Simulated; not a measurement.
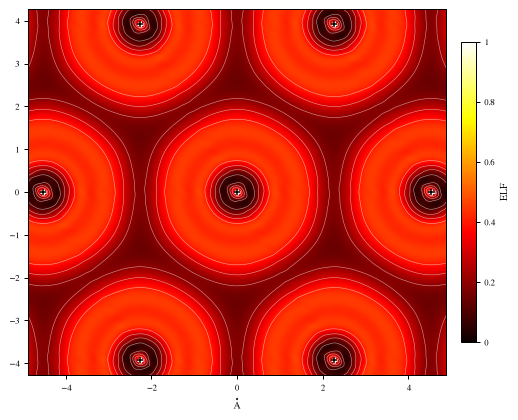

The electron localisation function on a plane through atoms (crosses mark nuclei in the plane).

Theory: DFT r2SCAN, scalar-relativistic, plane waves, PAW.

Candidates:
A. Bi, a = 4.54 Å, b = 7.86 Å, c = 11.83 Å, α = 90.00°, β = 90.43°, γ = 90.00°. Space group C2/c; changed on purpose from its base cell (strain +0.0075 x Voigt [0, 0, 0, 0, 1, 0], atoms carried along); computed pressure about −3 GPa in this cell.
B. NaWO3, a = 4.18 Å, b = 4.18 Å, c = 3.26 Å, α = 90.00°, β = 90.00°, γ = 90.00°. Space group P4/mmm; computed pressure about 38 GPa in this cell; computed without spin polarisation.

Which candidate gave the map?

Answer. Candidate A: Bi on the (001) plane of the conventional cell, which holds Bi. Bi–Bi (4.54 Å): the ELF is about 0.20 at the midpoint: no localised pair shows between them.

Of two timed runs behind this (r2SCAN single point; inputs of 2 to 5 atoms), the shorter took 69 s of wall time and the longer 1.8 min, on one thread of Arm Neoverse V1. The hosts were shared, so the times are rough. The program was a development build.
